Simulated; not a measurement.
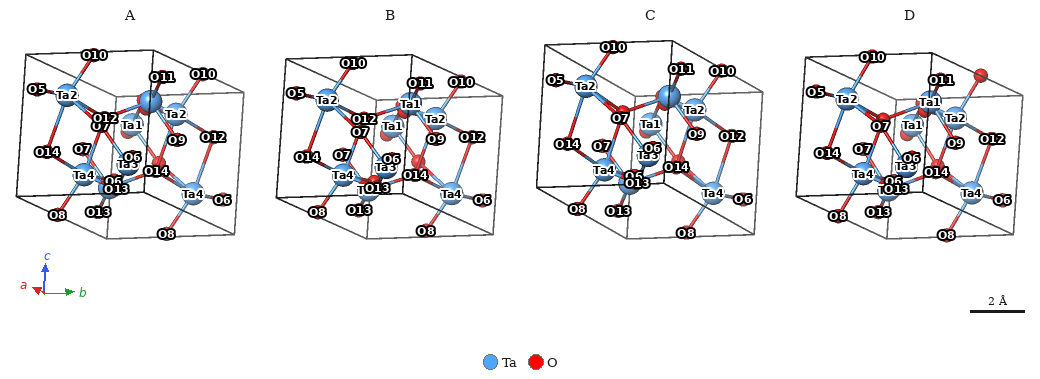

4 geometries from one relaxation of a crystal of Ta₂O₅ (built on the database type) (coarse preliminary run), in shuffled order. Style: ball-and-stick. Shown: the conventional cell (2 times the calculation's cell), from a free direction. Lengths and directions refer to the drawn axes.

Case: structure reported for this formula (C2/c, No. 15).

All numbers below come from DFT r2SCAN, scalar-relativistic, plane waves, PAW. Settings: plane-wave cutoff 500 eV; k-point mesh 4 × 4 × 4; occupations gaussian; smearing width 0.1 eV; no spin polarisation; cell and atoms relaxed; force threshold 0.04 eV/Å; at most 70 steps.

Question: Order the frames from highest to lowest energy.

Answer: B, C, A, D. They are steps 0, 1, 2, 8, at +160 meV per atom, +46.4 meV per atom, +16.4 meV per atom relative to the last. The largest moves relative to the cell, 0.19 Å, are those of O7, O8, O9 and O10. O7 goes roughly along +c. By element the largest moves are O 0.19 Å, Ta 0.02 Å. The volume changes by +0.9 %, with a 12.785 → 12.820 Å (+0.3 %), b 4.854 → 4.866 Å (+0.3 %), c 5.528 → 5.535 Å (+0.1 %), β 104.3° → 103.8°. Among the contacts that change: Ta1–O9 1.670 → 1.837 Å, Ta1–O8 2.105 → 1.990 Å, Ta1–O13 2.241 → 2.155 Å, Ta1–O12 1.908 → 1.988 Å. Bond angles that change, for instance: O10–Ta2–O11 102.2° → 95.4°, O7–Ta2–O14 74.5° → 80.9°, O7–Ta2–O11 159.4° → 164.9°. The space group stays C2/c (No. 15). After 7 accepted moves (8 points after the start) the energy has fallen by 160 meV per atom. Largest force component: 5.7 eV/Å at the start, 0.008 eV/Å at the end. Pressure: 17.74 GPa at the start and −0.01 GPa at the end. The SCF was repeated once at an unchanged geometry on a basis and grid sized afresh for the cell, which shifted the energy by 0.1 meV per atom at most.

The r2SCAN cell relaxation behind this (14 atoms in its input) needed 7.1 min of wall time on one thread of Arm Neoverse V1, with a peak memory of 1.1 GiB. Launch command: `dft run input.yaml --threads 1 --pin off --max-ram 3072MiB --backend cpu --events-out ev --progress --plain --runs-dir out`. The host was shared, and the program was a development build.
